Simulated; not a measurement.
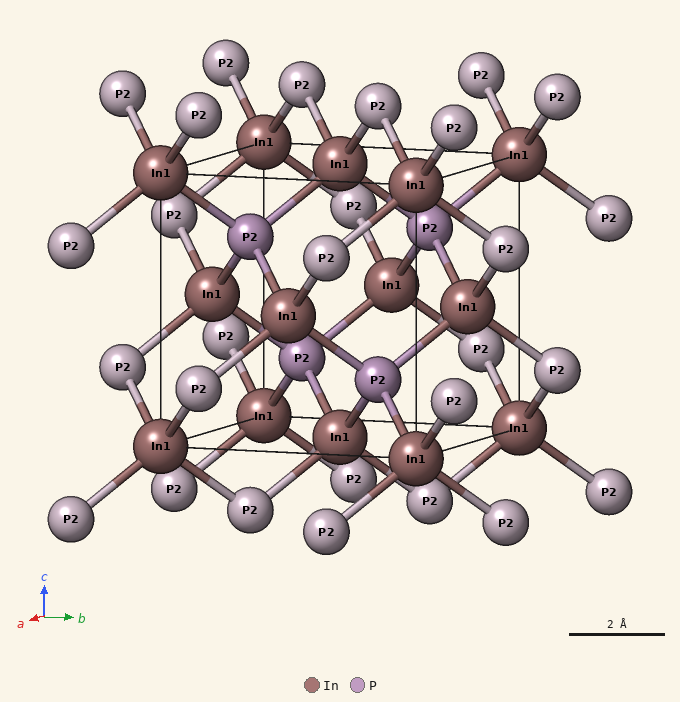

**Figure 1.** The structure as given in the input (ball-and-stick view of the cell 4 times as large as that of the calculation, set on its symmetry axes, seen slightly off an axis; neighbours outside the cell are drawn fainter; atoms are numbered from 1 in the order of the input).

# What a change does: geometry relaxation on InP

System: InP (2 atoms in the cell).
Method of run 1: Kohn-Sham DFT of a periodic cell, BLYP with D4, built-in PAW, no spin polarisation.

The structure derives from an entry of the Crystallography Open Database. Text and figures count atoms from 1; the logs count them from 0 in places.

### Input file, run 1
```yaml
crystal:
  lattice:
    - [0.0, 2.9305, 2.9305]
    - [2.9305, 0.0, 2.9305]
    - [2.9305, 2.9305, 0.0]
  atoms:
    - { symbol: In, position: [0.0, 0.0, 0.0] }
    - { symbol: P, position: [0.75, 0.75, 0.75] }
hamiltonian:
  xc: blyp
  pseudopotentials: { kind: paw }
  dispersion: d4
kpoints:
  mp_grid: { grid: [8, 8, 8] }
scf:
  occupations: { method: fermi_dirac, width: 0.05 }
output:
  forces: true
  stress: true
  eigenvalues: true
relax:
  f_tol: 0.01
  max_steps: 40
  cell: { stress_tol: 0.05 }
```

Command:
```bash
dft run input.yaml --threads 2 --pin off --max-ram 5632MiB --backend cpu --events-out ev --progress --plain --runs-dir out
```

Hardware: 2 threads of Intel Xeon @ 2.70GHz, 189 GiB of memory available, shared host.

### Output, shortened to warnings, some set-up lines, iterations and results (run 1)
```
Basis set: ecut = 420 eV, 941 PW (Γ), exchange–correlation on 60×60×60 points (8 copies of the dense FFT grid, shifted against one another)
Symmetry: 24 space group operations
k-points: 29 of 512 (time reversal used)
Initial density: superposition of atomic densities (neutral atoms: chi_scale 0, normalization atom), corrected by the library's trained network
[...]
SCF iter   1: F=—  HF=-6375.276598 eV  |F-HF|=—  |Δ(HF+E_count)|=         —  Δρ=4.84e-3  dr2=1.07e-2  ethr=1.77e-3  ⟨swp⟩=6.3  Hψ=2545  notcnv=0
SCF iter   2: F=—  HF=-6375.271971 eV  |F-HF|=—  |Δ(HF+E_count)|=   4.63e-3  Δρ=2.24e-3  dr2=1.59e-3  ethr=5.93e-5  ⟨swp⟩=2.5  Hψ=910  notcnv=0
SCF iter   3: F=—  HF=-6375.271667 eV  |F-HF|=—  |Δ(HF+E_count)|=   3.04e-4  Δρ=7.02e-4  dr2=1.58e-4  ethr=8.82e-6  ⟨swp⟩=2.3  Hψ=484  notcnv=0
SCF iter   4: F=—  HF=-6375.271651 eV  |F-HF|=—  |Δ(HF+E_count)|=   1.57e-5  Δρ=1.13e-4  dr2=4.82e-6  ethr=8.77e-7  ⟨swp⟩=2.0  Hψ=493  notcnv=0
SCF iter   5: F=—  HF=-6375.271649 eV  |F-HF|=—  |Δ(HF+E_count)|=   2.64e-6  Δρ=4.33e-5  dr2=8.00e-7  ethr=2.68e-8  ⟨swp⟩=2.0  Hψ=650  notcnv=0
[... 19 lines ...]
SCF iter   3: F=—  HF=-6375.283703 eV  |F-HF|=—  |Δ(HF+E_count)|=   3.99e-7  Δρ=5.60e-6  dr2=5.27e-9  ethr=1.89e-10  ⟨swp⟩=2.6  Hψ=658  notcnv=0
SCF iter   4: F=—  HF=-6375.283703 eV  |F-HF|=—  |Δ(HF+E_count)|=   3.01e-8  Δρ=1.05e-6  dr2=2.80e-10  ethr=2.93e-11  ⟨swp⟩=2.0  Hψ=657  notcnv=0
SCF iter   5: F=-6375.283703 eV  HF=-6375.283703 eV  |F-HF|=6.82e-11  |Δ(HF+E_count)|=  8.10e-10  Δρ=3.23e-7  dr2=1.65e-11  ethr=1.00e-12  ⟨swp⟩=6.3  Hψ=2226  notcnv=0
SCF 4 converged in 5 iterations: F = -6375.283703 eV  dr2 = 1.65e-11
relax step   4: F+E_penalty+E_count = -6375.28370300 eV  Δ(F+E_penalty+E_count) = -3.433e-4 eV  max|allowed force component| = 1.087e-16 eV/Å  Δτ_max = 0.0000 Å  P = -0.009 …
basis re-selected at this cell: Δ(F+E_penalty+E_count) = -3.433e-4 eV, ΔP = +0.002 GPa vs the last step (what re-selecting the basis moved, of the pressure what is left beyond the Pulay correction that the steps carried, after the strain that the cell walked since its last selection, with what the …
SCF converged after 5 iterations
Free energy (F): -6375.283703 eV
Harris-Foulkes:  -6375.283703 eV  (|F-HF|=6.82e-11)
Internal energy: -6375.283633 eV  (E = F + TS)
E sigma→0 (E₀):  -6375.283668 eV
Entropy (-TS):   -0.000070 eV (-0.035 meV/atom)
Fermi energy:    7.206172 eV
--- Per-component energies (eV) ---
  E_band       = -51.544641
  E_kinetic    = 314.177151
  E_local      = -1420.695946  (includes V_loc(G=0)·N_el)
  E_nonlocal   = 400.902996
  E_hartree    = 559.917727
  E_xc         = -273.209929
  E_vxc        = -155.921078  (∫ρ·V_xc dr)
  E_paw        = -4748.338498  (= ΣΔE_a)
  E_vpaw       = -309.843329  (= ΣTr[D̂ρ^β])
  E_aug_tail   = 0.000030  (compensation charges beyond the density's cutoff)
  E_ewald      = -1206.657449
  E_disp       = -1.206994  (pairwise vdW)
  E_core_change = -0.172721  (= ΣΔE_core)
  E_smearing   = -0.000070  (= −TS)
  E_closure    = 0.000000  (closes the sum)
  Σ components = -6375.283703   (vs F -6375.283703, Δ=0.00e0)
--- Forces (eV/Å), atoms counted from 1 ---
  atom   1  In     0.00000000     0.00000000     0.00000000
  atom   2  P      0.00000000    -0.00000000    -0.00000000
  max |Σ_I F_I| component: 4.63e-17 eV/Å
--- Stress (GPa, compression-positive) ---
       -0.009420       0.000000      -0.000000
        0.000000      -0.009420       0.000000
       -0.000000       0.000000      -0.009420
  P = ⅓ Tr σ = -0.0094 GPa (-0.094 kbar)
--- Relaxed structure (3 steps of the walk, 3 accepted, 1 SCFs on fresh bases) ---
  F+E_penalty+E_count = -6375.28370300 eV   max|allowed force component| = 1.087e-16 eV/Å   (the final SCF, on the basis selected at the relaxed cell)
  cell:  # Å, volume = 52.1121 Å³
    - [5.6049092361851485e-34, 2.9646240003355047, 2.9646240003355047]
    - [2.9646240003355047, 9.57929942184371e-33, 2.9646240003355047]
    - [2.9646240003355047, 2.9646240003355047, 8.509271294935636e-33]
  atoms:
    - { symbol: In, position: [1.4965033194102607e-33, -1.7922441400805408e-33, -1.625205343220475e-33] }
    - { symbol: P, position: [0.75, 0.75, 0.75] }
```

For run 2 the input was changed thus:
```diff
-  dispersion: d4
+  dispersion: d3bj
```

What does this change do to the results?

The total energies belong to different models, so their difference says nothing on which is more stable or more accurate. The gap on the mesh goes from 0.40 to 0.46 eV. The volume per atom goes from 26.06 to 25.78 Å³. The number of SCF iterations is the same.

### Output, shortened to warnings, some set-up lines, iterations and results (run 2)
```
Basis set: ecut = 420 eV, 941 PW (Γ), exchange–correlation on 60×60×60 points (8 copies of the dense FFT grid, shifted against one another)
Symmetry: 24 space group operations
k-points: 29 of 512 (time reversal used)
Initial density: superposition of atomic densities (neutral atoms: chi_scale 0, normalization atom), corrected by the library's trained network
[...]
SCF iter   1: F=—  HF=-6375.452610 eV  |F-HF|=—  |Δ(HF+E_count)|=         —  Δρ=4.84e-3  dr2=1.07e-2  ethr=1.77e-3  ⟨swp⟩=6.3  Hψ=2545  notcnv=0
SCF iter   2: F=—  HF=-6375.447982 eV  |F-HF|=—  |Δ(HF+E_count)|=   4.63e-3  Δρ=2.24e-3  dr2=1.59e-3  ethr=5.93e-5  ⟨swp⟩=2.5  Hψ=910  notcnv=0
SCF iter   3: F=—  HF=-6375.447678 eV  |F-HF|=—  |Δ(HF+E_count)|=   3.04e-4  Δρ=7.02e-4  dr2=1.58e-4  ethr=8.82e-6  ⟨swp⟩=2.3  Hψ=484  notcnv=0
SCF iter   4: F=—  HF=-6375.447663 eV  |F-HF|=—  |Δ(HF+E_count)|=   1.57e-5  Δρ=1.13e-4  dr2=4.82e-6  ethr=8.77e-7  ⟨swp⟩=2.0  Hψ=493  notcnv=0
SCF iter   5: F=—  HF=-6375.447660 eV  |F-HF|=—  |Δ(HF+E_count)|=   2.64e-6  Δρ=4.33e-5  dr2=8.00e-7  ethr=2.68e-8  ⟨swp⟩=2.0  Hψ=650  notcnv=0
[... 19 lines ...]
SCF iter   3: F=—  HF=-6375.453575 eV  |F-HF|=—  |Δ(HF+E_count)|=   3.52e-7  Δρ=4.52e-6  dr2=2.67e-9  ethr=1.07e-10  ⟨swp⟩=2.1  Hψ=644  notcnv=0
SCF iter   4: F=—  HF=-6375.453575 eV  |F-HF|=—  |Δ(HF+E_count)|=   3.70e-8  Δρ=8.51e-7  dr2=1.69e-10  ethr=1.48e-11  ⟨swp⟩=2.0  Hψ=650  notcnv=0
SCF iter   5: F=-6375.453575 eV  HF=-6375.453575 eV  |F-HF|=7.28e-11  |Δ(HF+E_count)|=  9.03e-10  Δρ=2.64e-7  dr2=1.11e-11  ethr=1.00e-12  ⟨swp⟩=6.0  Hψ=2224  notcnv=0
SCF 4 converged in 5 iterations: F = -6375.453575 eV  dr2 = 1.11e-11
relax step   4: F+E_penalty+E_count = -6375.45357477 eV  Δ(F+E_penalty+E_count) = -2.382e-4 eV  max|allowed force component| = 7.170e-17 eV/Å  Δτ_max = 0.0000 Å  P = -0.005 …
basis re-selected at this cell: Δ(F+E_penalty+E_count) = -2.382e-4 eV, ΔP = +0.001 GPa vs the last step (what re-selecting the basis moved, of the pressure what is left beyond the Pulay correction that the steps carried, after the strain that the cell walked since its last selection, with what the …
SCF converged after 5 iterations
Free energy (F): -6375.453575 eV
Harris-Foulkes:  -6375.453575 eV  (|F-HF|=7.28e-11)
Internal energy: -6375.453532 eV  (E = F + TS)
E sigma→0 (E₀):  -6375.453553 eV
Entropy (-TS):   -0.000043 eV (-0.022 meV/atom)
Fermi energy:    7.366152 eV
--- Per-component energies (eV) ---
  E_band       = -49.612924
  E_kinetic    = 314.514102
  E_local      = -1414.380885  (includes V_loc(G=0)·N_el)
  E_nonlocal   = 400.951135
  E_hartree    = 557.639904
  E_xc         = -273.343213
  E_vxc        = -156.101459  (∫ρ·V_xc dr)
  E_paw        = -4748.365718  (= ΣΔE_a)
  E_vpaw       = -309.875746  (= ΣTr[D̂ρ^β])
  E_aug_tail   = 0.000030  (compensation charges beyond the density's cutoff)
  E_ewald      = -1210.903817
  E_disp       = -1.392350  (pairwise vdW)
  E_core_change = -0.172721  (= ΣΔE_core)
  E_smearing   = -0.000043  (= −TS)
  E_closure    = 0.000000  (closes the sum)
  Σ components = -6375.453575   (vs F -6375.453575, Δ=0.00e0)
--- Forces (eV/Å), atoms counted from 1 ---
  atom   1  In    -0.00000000    -0.00000000     0.00000000
  atom   2  P      0.00000000     0.00000000    -0.00000000
  max |Σ_I F_I| component: 4.16e-17 eV/Å
--- Stress (GPa, compression-positive) ---
       -0.004669      -0.000000      -0.000000
       -0.000000      -0.004669       0.000000
        0.000000       0.000000      -0.004669
  P = ⅓ Tr σ = -0.0047 GPa (-0.047 kbar)
--- Relaxed structure (3 steps of the walk, 3 accepted, 1 SCFs on fresh bases) ---
  F+E_penalty+E_count = -6375.45357477 eV   max|allowed force component| = 7.170e-17 eV/Å   (the final SCF, on the basis selected at the relaxed cell)
  cell:  # Å, volume = 51.5658 Å³
    - [-3.655929433602586e-33, 2.9542277298390376, 2.9542277298390376]
    - [2.9542277298390376, 6.4711224817774e-33, 2.9542277298390376]
    - [2.9542277298390376, 2.9542277298390376, 6.280046030543816e-33]
  atoms:
    - { symbol: In, position: [1.1911783054775175e-33, -1.2568984878486909e-33, -1.284281897170013e-33] }
    - { symbol: P, position: [0.75, 0.75, 0.75] }
```

### The two runs side by side

| quantity | run 1 | run 2 |
| --- | --- | --- |
| outcome | converged | converged |
| free energy per atom (eV) | −3187.6419 | −3187.7268 |
| gap on the mesh (eV) | 0.40 | 0.46 |
| pressure (GPa) | −0.01 | 0.00 |
| volume per atom (Å³) | 26.06 | 25.78 |
| largest force (eV/Å) | 0.000 | 0.000 |
| SCF iterations | 21 | 21 |
| irreducible k-points | 29 | 29 |
| wall time (shared host) | 6.7 s | 7 s |

For both runs: Points of doubt noted for this run: forces on files of another functional.
